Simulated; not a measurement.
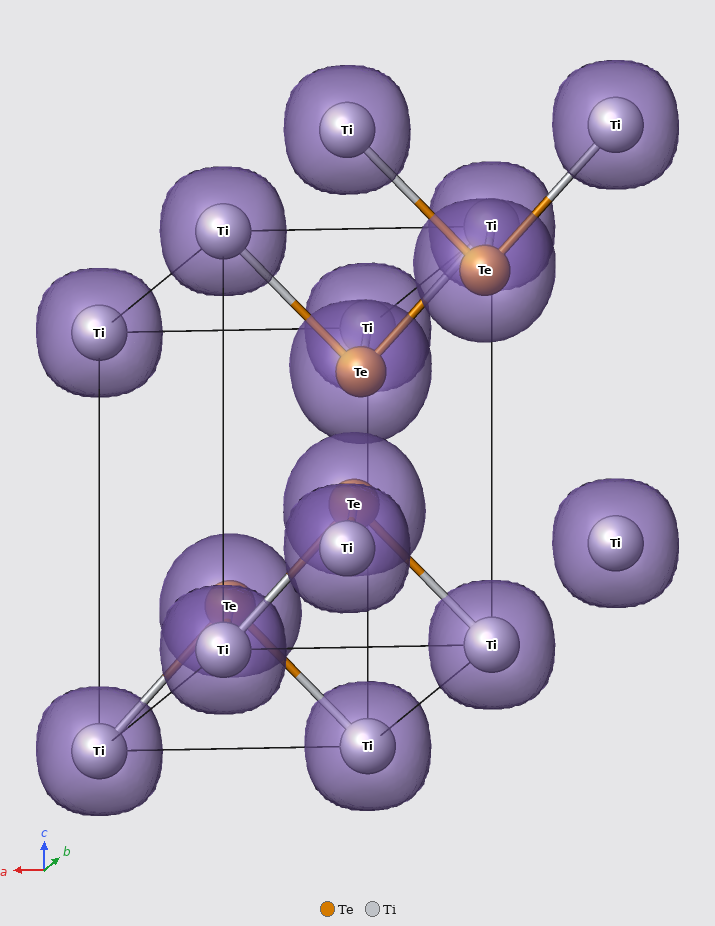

TiTe₂. Isosurface of the valence electron density at 0.6 e/Å³ (purple), seen at an oblique angle. Sticks mark near contacts.

Space group P-3m1; computed pressure about 2 GPa in this cell.

The calculation used Kohn-Sham DFT of a periodic cell, r2SCAN, built-in PAW.

In a PAW calculation such maps are meaningful between the atoms, not at the nuclei.

What does this surface tell about the bonding?

Answer. At this value the density breaks into separate islands; it holds about 70 % of the electrons treated as valence (semicore included). It bridges none of the near contacts. It is pinched off along the shortest Ti–Te (2.75 Å) contacts. On the grid the lowest density along these lines, outside the cores, is 0.34 e/Å³ (Ti–Te, 2.75 Å).

Does the calculation give a band gap?

Answer. It has no gap at the Fermi level in this calculation; for some compounds with open d or f shells that is a failure of the functional, or of the magnetic order tried, and not a property.

Cost: a run of the r2SCAN single point behind this (3 atoms in its input) took 7.4 s of wall time on 2 threads of Intel Xeon at 2.7 GHz, with a peak memory of 0.62 GiB. The host was shared with other jobs. The program was a development build.
